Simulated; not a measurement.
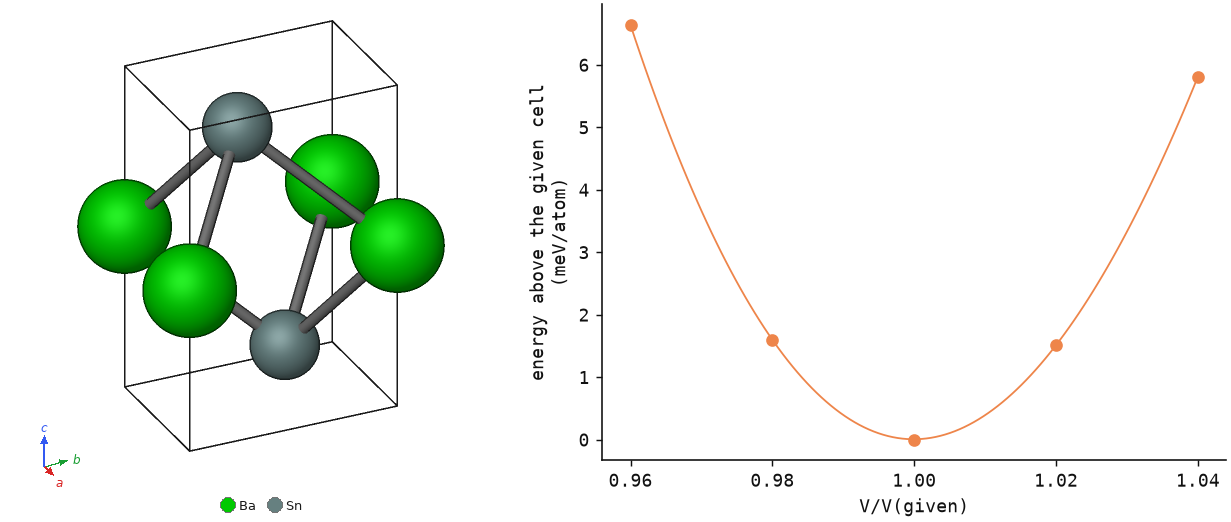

The picture above shows the energy above the given cell against V/V(given) for BaSn₂, space group P-3m1 (No. 164). The conventional cell is drawn beside the plot.

Starting cell:
```cif
data_structure
_symmetry_space_group_name_H-M 'P 1'
_symmetry_Int_Tables_number 1
_cell_length_a 4.6823
_cell_length_b 4.6823
_cell_length_c 5.4211
_cell_angle_alpha 90.000
_cell_angle_beta 90.000
_cell_angle_gamma 120.000
_cell_volume 102.93
loop_
_atom_site_label
_atom_site_type_symbol
_atom_site_fract_x
_atom_site_fract_y
_atom_site_fract_z
_atom_site_occupancy
Ba1 Ba 0.00000 0.00000 0.50000 1
Sn1 Sn 0.66667 0.33333 0.89570 1
Sn2 Sn 0.33333 0.66667 0.10430 1
```

How it was computed, with an electronic-structure code: plane-wave density functional theory, PAW datasets, Gaussian smearing 0.05 eV: equation of state, the given cell scaled in volume with shape and atoms relaxed at each volume; third-order Birch-Murnaghan fit. Level: PBEsol, no spin polarisation.

PAW set soft_2; wave cutoff 420 eV; k mesh 8×8×6.

V(given) is 34.31 Å³/atom.

From this curve and the settings, what does the calculation give for the pressure at the same points?

The pressure falls from 1.640 GPa at V/V(given) 0.96 to −1.328 GPa at 1.04, and changes sign near 1.00.

| V/V(given) | pressure (GPa) |
| --- | --- |
| 0.96 | 1.640 |
| 0.98 | 0.781 |
| 1.00 | −0.001 |
| 1.02 | −0.704 |
| 1.04 | −1.328 |

Wall time of the runs with 3 atoms in the input, where recorded: PBEsol fixed-volume relaxation (4 runs), 7.1 to 8.4 s each; PBEsol single point, 13 s. They ran on 4 threads (processor not recorded). Launch command: `dft run input.yaml --threads 4 --pin off --max-ram 4096MiB --backend cpu --events-out ev --progress --plain --runs-dir out`. The times give a sense of scale, and aren't a controlled comparison. The program was a development build.
